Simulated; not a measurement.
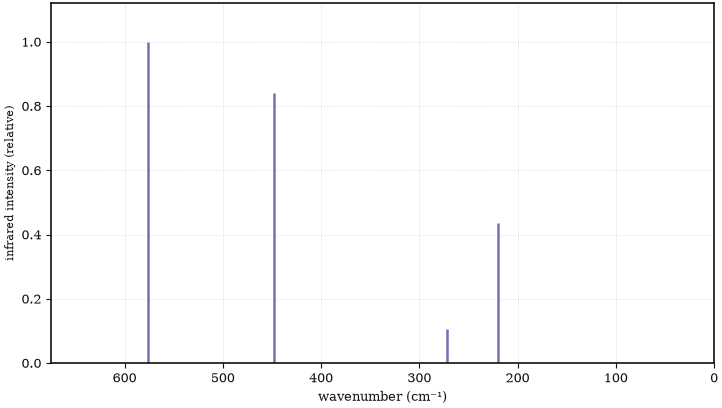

The plot gives the computed infrared spectrum of the zone-centre phonons for SnO₂, space group P4_2/mnm (No. 136). The spectrum is scaled to its strongest line. These are zero-field (TO) frequencies; inactive modes don't show.

Structure:
```xyz
6
Lattice="4.7691 0.0000 0.0000 0.0000 4.7691 0.0000 0.0000 0.0000 3.2120" Properties=species:S:1:pos:R:3 pbc="T T T"
Sn    2.3846    2.3846    1.6060
Sn    0.0000    0.0000    0.0000
O     0.9239    3.8452    1.6060
O     3.8452    0.9239    1.6060
O     1.4607    1.4607    0.0000
O     3.3085    3.3085    0.0000
```

Computed with an electronic-structure code: perturbation theory at the zone centre of a relaxed insulator, optical modes (intensities summed over a level), dielectric tensors and Born charges, a negative frequency is imaginary, spin-unpolarised plane waves. Level: PBEsol.

periodic directions 3; potentials PAW; wave cutoff 420 eV; k mesh 4×4×6.

**Which are the strongest infrared lines?**

The strongest infrared line is at 575.7 cm⁻¹, followed by 447.8 (84 % of it), 219.8 (44 % of it) and 271.5 (11 % of it).

Limits of the calculation: response not fully shown to be converged on the k mesh.

Run time: the PBEsol phonon run behind this needed 50 s of wall time on 4 threads of Arm Neoverse V1, with a peak memory of 0.87 GiB. The command was `dft run input.yaml --threads 4 --pin off --max-ram 6451MiB --backend cpu --events-out ev --progress --plain --runs-dir out`. The host was shared with other jobs. The program was a development build.
